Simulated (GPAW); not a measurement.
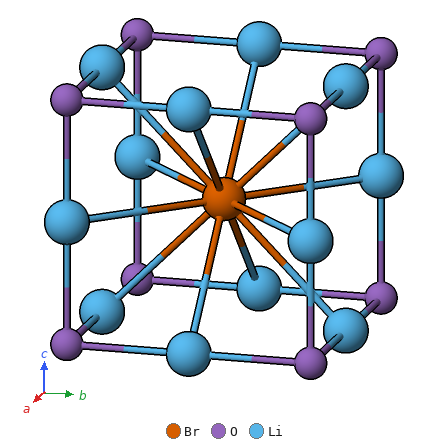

System: Li₃BrO, space group Pm-3m (No. 221). The picture shows the cell.

Starting cell:
```
CELL_PARAMETERS angstrom
4.00937 0.00000 0.00000
0.00000 4.00937 0.00000
0.00000 0.00000 4.00937
ATOMIC_POSITIONS crystal
Br 0.50000 0.50000 0.50000
O 0.00000 0.00000 0.00000
Li 0.00000 0.00000 0.50000
Li 0.00000 0.50000 0.00000
Li 0.50000 0.00000 0.00000
```

Calculation (GPAW 26.7.0): PAW DFT in plane waves, on a grid or in atomic orbitals, no spin polarisation; elastic constants in Voigt order on the axes of the given cell. Level: PBE.

```
         setting                                                 value
          k mesh                                                 7×7×7
     occupations                                           Fermi–Dirac
  smearing width                                               0.05 eV
      potentials  GPAW PAW data sets (gpaw data 1.2.1), newer versions
     wave cutoff                                                800 eV
         read at                                          relaxed cell
program settings                               basis pw, grid held yes
```

The cell shown is the relaxed one, at which the result was read.

Describe the result: the Young's modulus as a function of direction in the xy, xz and yz planes.

Over all directions E runs from 67 to 101 GPa, a ratio of 1.50. E is 67 GPa along x, y and z alike, and 101 GPa along the body diagonal x + y + z. The Hill averages are K = 50 GPa and G = 36 GPa; K/G = 1.40.

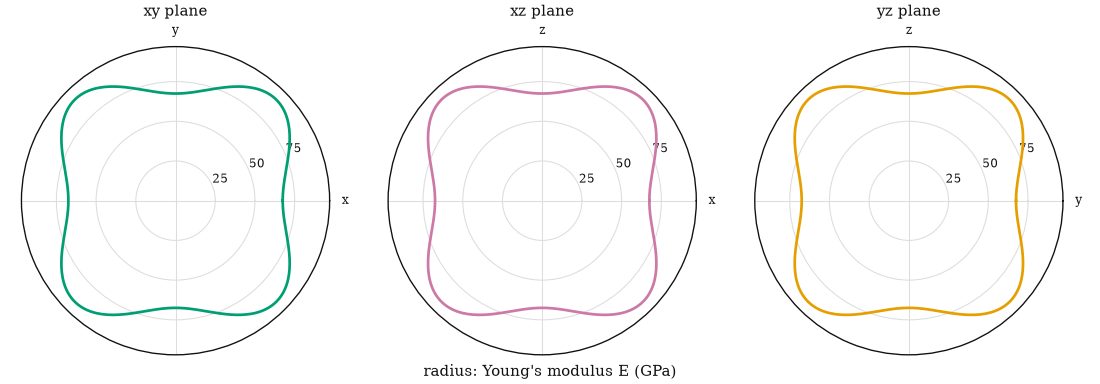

The PBE elastic-constant run behind this (5 atoms in its input) needed 6.1 min (wall time) on one thread of Intel Xeon Platinum 8375C (Ice Lake). The host was shared with other jobs.
